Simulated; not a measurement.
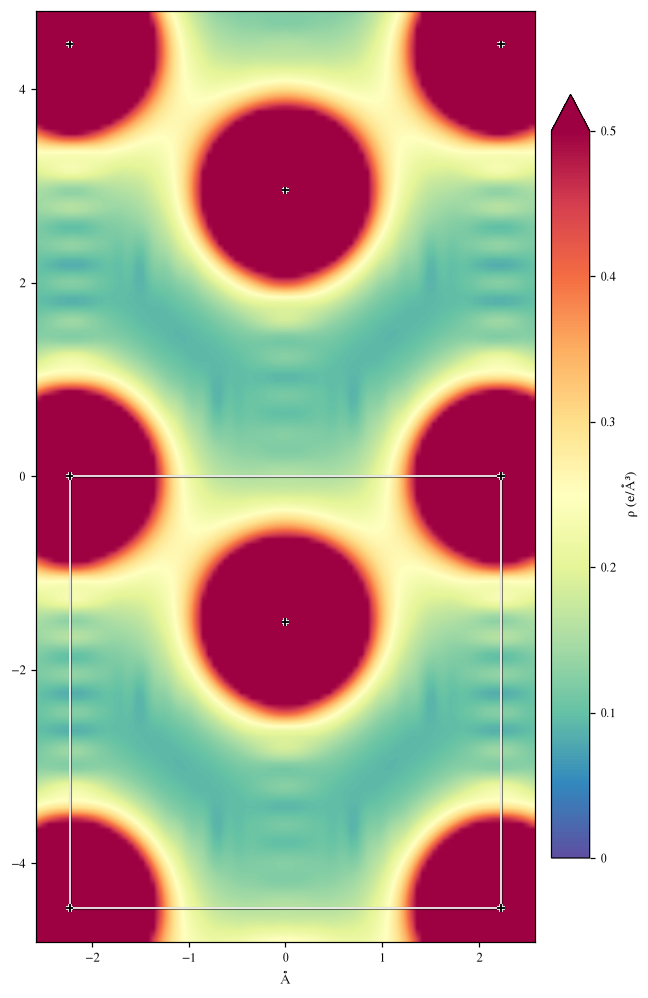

The valence electron density on a plane through atoms (crosses mark nuclei in the plane).

Computed with an electronic-structure code, Kohn-Sham DFT of a periodic cell, PBE, built-in PAW.

Candidates:
A. LuAu2, a = 3.72 Å, b = 3.72 Å, c = 9.07 Å, α = 90.00°, β = 90.00°, γ = 90.00°. Space group I4/mmm; a structure from a database of computed crystals, not necessarily the ambient phase; computed pressure about −3 GPa in this cell.
B. Ga, a = 4.46 Å, b = 7.56 Å, c = 4.46 Å, α = 90.00°, β = 90.00°, γ = 90.00°. Space group Cmce; computed pressure about 5 GPa in this cell.
C. GaSb, a = 4.38 Å, b = 4.38 Å, c = 7.23 Å, α = 90.00°, β = 90.00°, γ = 120.00°. Space group P6₃mc; a structure from a database of computed crystals, not necessarily the ambient phase.

Q: Which candidate gave the map?

A: Candidate B: Ga on the (010) plane of the conventional cell, which holds Ga.

Timing: 3 timed runs behind this (PBE single point; inputs of 3 to 4 atoms) needed 5.2 to 8.6 s of wall time each, on 2 threads of Arm Neoverse V1 or Arm Neoverse V2. The hosts were shared, and the program was a development build.
